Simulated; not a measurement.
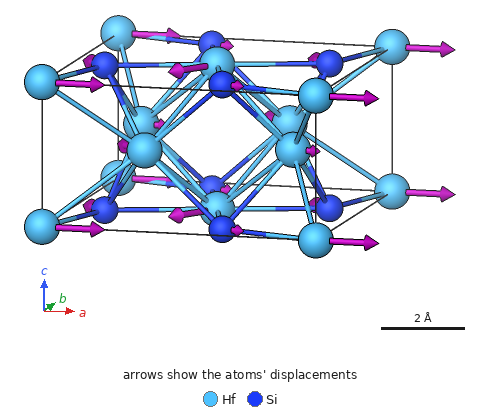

One vibrational mode of a crystal of Hf3Si2 at the zone centre. Displacements are drawn as purple arrows; their common scale and sign are arbitrary. Style: ball-and-stick. Shown: the cell of the calculation, slightly off an axis.

All numbers below come from DFT LDA, scalar-relativistic, plane waves, PAW. Settings: plane-wave cutoff 420 eV; k-point mesh 6 × 6 × 10; occupations fermi dirac; smearing width 0.15 eV; no spin polarisation.

The frequencies depend somewhat on the k-mesh and the smearing.

### What mode is this, and where does it lie in the spectrum?

This is the E_u mode (doubly degenerate; one member of the set is drawn) at 4.18 THz, optical level 8 of 18, counted from below (close levels taken together), infrared-active by symmetry. The kinetic energy is shared as Hf 97 %, Si 3 %. In this calculation the crystal has no gap, so free carriers would screen its infrared response.

Time and hardware: the LDA phonon run behind this took 9.4 min of wall time on 4 threads of virtual AMD Turin (Zen 5), with a peak memory of 6 GiB. The host was shared with other jobs. The program was a development build.
